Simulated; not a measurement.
## AlN: 6 runs along one coordinate

System: AlN (Amm2, 4 atoms in the cell).
Method: DFT PBEsol, scalar-relativistic, plane waves, PAW, no spin polarisation.

The 6 runs differ only in the geometry, by a shift of atoms along one path in a fixed cell. The shift s is measured from run 4: Al1 moves along the Cartesian direction (0.87, 0.50, 0.00), and Al2 with it in fixed proportion. The structure derives from a Materials Project entry.

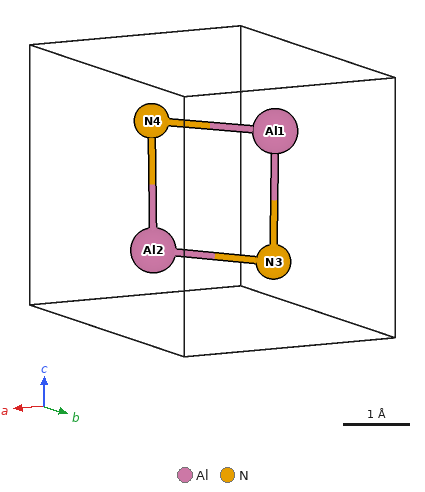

Figure 1. The structure of run 4 (ball-and-stick view of the cell of the calculation, seen at an oblique angle; atoms are numbered from 1 in the order of the input).

### Input of run 4
```yaml
crystal:
  lattice:
    - [3.3121157418, 0.0, 0.0]
    - [-1.6560578709, 2.8683763727, 0.0]
    - [0.0, 0.0, 4.187563]
  atoms:
    - { symbol: Al, position: [0.3202597352, 0.6601298676, 0.75] }
    - { symbol: Al, position: [0.6535930685, 0.3267965343, 0.25] }
    - { symbol: "N", position: [0.3333333333, 0.6666666667, 0.25] }
    - { symbol: "N", position: [0.6666666667, 0.3333333333, 0.75] }
basis:
  ecutwfc: 420
kpoints:
  mp_grid: { grid: [12, 12, 6] }
hamiltonian:
  xc: pbesol
scf:
  occupations: { method: gaussian, width: 0.05 }
output:
  forces: true
  stress: true
  eigenvalues: true
```

Command:
```bash
dft run input.yaml --threads 1 --pin off --max-ram 2560MiB --backend cpu --events-out ev --progress --plain --runs-dir out
```

Lattice vectors (Å) and fractional positions of run 4:
```
   3.312116    0.000000    0.000000
  -1.656058    2.868376    0.000000
   0.000000    0.000000    4.187563
Al  0.320260  0.660130  0.750000
Al  0.653593  0.326797  0.250000
N   0.333333  0.666667  0.250000
N   0.666667  0.333333  0.750000
```

Run 5 differs from it as follows:
```diff
-    - { symbol: Al, position: [0.3202597352, 0.6601298676, 0.75] }
-    - { symbol: Al, position: [0.6535930685, 0.3267965343, 0.25] }
+    - { symbol: Al, position: [0.3289754673, 0.6644877336, 0.75] }
+    - { symbol: Al, position: [0.6623088006, 0.3311544003, 0.25] }
```

### Results, with one run withheld

```tsv
run	shift s of Al1 (Å)	free energy per atom, from the lowest run given (meV)	pressure (GPa)	gap on the mesh (eV)	force along the path (eV/Å)
1	−0.0500	23.45	−2.33	3.16	2.646
2	−0.0375	15.79	−2.63	3.16	2.257
3	−0.0250	9.34	−2.89	3.17	1.873
4	0.0000	0.00	−3.25	3.17	1.117
5	0.0250	?	?	?	?
6	0.0875	4.08	−3.09	3.17	−1.494
```

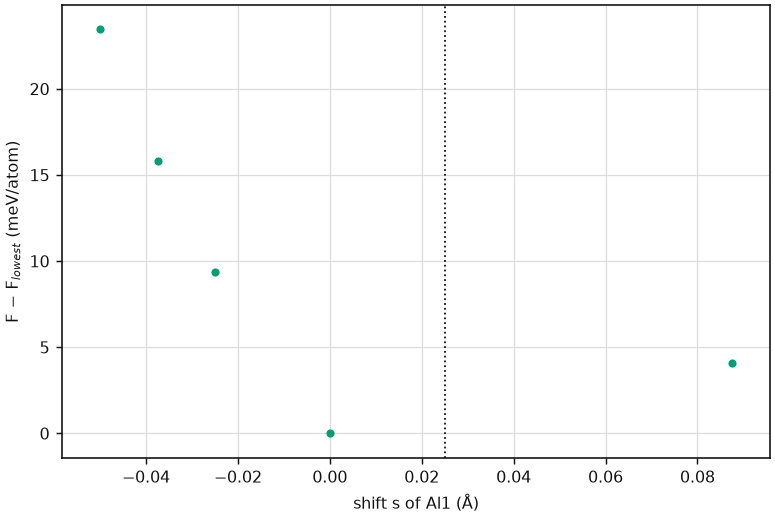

Figure 2. Free energy per atom of the runs given; the dotted line marks run 5.

What should run 5 give?

A cubic polynomial in the coordinate, fitted to the 5 runs given, misses them by under 0.01 meV per atom. With x = s + 0.0050, it reads F = 1.4888 − 316.55 x + 3782.3 x² − 619.61 x³ (meV per atom). At run 5 it gives −4.62 meV per atom, and the run itself gives −4.65. The slope of the fit gives a force −dF/ds of 0.365 eV/Å along the path (summed over the atoms that move), and the printed forces give 0.371 eV/Å. The fit has its minimum at s = 0.0373 Å.

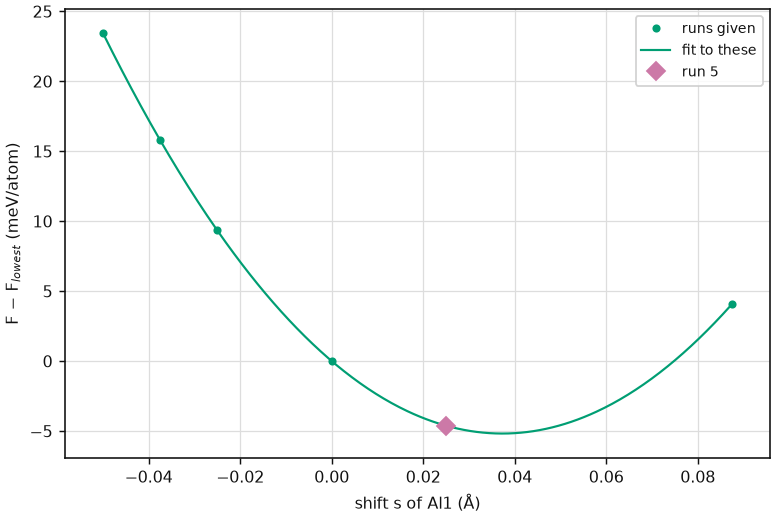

Figure 3. The fit and the withheld run.

### Output, shortened to warnings, some set-up lines, iterations and results (run 5)
```
Basis set: ecut = 420 eV, 769 PW (Γ), exchange–correlation on 48×48×60 points (8 copies of the dense FFT grid, shifted against one another)
Symmetry: 4 space group operations
k-points: 172 of 864 (time reversal used)
Initial density: superposition of atomic densities (neutral atoms: chi_scale 0, normalization atom), corrected by the library's trained network
[...]
SCF iter   1: F=—  HF=-1811.549987 eV  |F-HF|=—  |Δ(HF+E_count)|=         —  Δρ=8.25e-3  dr2=2.77e-2  ethr=1.77e-3  ⟨swp⟩=5.7  Hψ=13398  notcnv=0
SCF iter   2: F=—  HF=-1811.542940 eV  |F-HF|=—  |Δ(HF+E_count)|=   7.05e-3  Δρ=3.34e-3  dr2=3.36e-3  ethr=1.73e-4  ⟨swp⟩=2.4  Hψ=5195  notcnv=0
SCF iter   3: F=—  HF=-1811.541922 eV  |F-HF|=—  |Δ(HF+E_count)|=   1.02e-3  Δρ=5.80e-4  dr2=4.63e-5  ethr=2.10e-5  ⟨swp⟩=2.1  Hψ=3164  notcnv=0
SCF iter   4: F=—  HF=-1811.541794 eV  |F-HF|=—  |Δ(HF+E_count)|=   1.27e-4  Δρ=5.02e-5  dr2=3.93e-7  ethr=2.90e-7  ⟨swp⟩=2.5  Hψ=3477  notcnv=0
SCF iter   5: F=-1811.541794 eV  HF=-1811.541794 eV  |F-HF|=2.41e-8  |Δ(HF+E_count)|=   2.01e-7  Δρ=8.98e-6  dr2=3.01e-8  ethr=2.46e-9  ⟨swp⟩=2.0  Hψ=3123  notcnv=0
SCF iter   6: F=-1811.541794 eV  HF=-1811.541794 eV  |F-HF|=5.46e-8  |Δ(HF+E_count)|=   8.18e-9  Δρ=1.16e-5  dr2=6.08e-8  ethr=1.88e-10  ⟨swp⟩=2.1  Hψ=7265  notcnv=0
SCF 1 converged in 6 iterations: F = -1811.541794 eV  dr2 = 6.08e-8
SCF converged after 6 iterations
Free energy (F): -1811.541794 eV
Harris-Foulkes:  -1811.541794 eV  (|F-HF|=5.46e-8)
Internal energy: -1811.541794 eV  (E = F + TS)
E sigma→0 (E₀):  -1811.541794 eV
Fermi energy:    10.488240 eV
--- Per-component energies (eV) ---
  E_band       = 38.760955
  E_kinetic    = 319.289063
  E_local      = -432.089976  (includes V_loc(G=0)·N_el)
  E_nonlocal   = 109.854560
  E_hartree    = 151.909080
  E_xc         = -202.146136
  E_vxc        = -216.043445  (∫ρ·V_xc dr)
  E_paw        = -1154.925897  (= ΣΔE_a)
  E_vpaw       = -46.067465  (= ΣTr[D̂ρ^β])
  E_aug_tail   = 0.000189  (compensation charges beyond the density's cutoff)
  E_ewald      = -603.527154
  E_core_change = 0.094476  (= ΣΔE_core)
  E_smearing   = -0.000000  (= −TS)
  E_closure    = 0.000000  (closes the sum)
  Σ components = -1811.541794   (vs F -1811.541794, Δ=0.00e0)
--- Forces (eV/Å), atoms counted from 1 ---
  atom   1  Al     0.16410397     0.09474547    -0.00000000
  atom   2  Al     0.15753142     0.09095081     0.00000000
  atom   3  N     -0.15731306    -0.09082474     0.00000000
  atom   4  N     -0.16432293    -0.09487189    -0.00000000
  max |Σ_I F_I| component: 6.07e-7 eV/Å
--- Stress (GPa, compression-positive) ---
       -3.124419       0.013507      -0.000000
        0.013507      -3.140016       0.000000
       -0.000000       0.000000      -4.032044
  P = ⅓ Tr σ = -3.4322 GPa (-34.322 kbar)
```

Time and hardware: 6 timed runs behind this (PBEsol single point; inputs of 4 atoms) needed 6.8 to 7.1 s of wall time each (median 6.9 s), on one thread of Arm Neoverse V2. The hosts were shared, so the times are rough. The program was a development build.
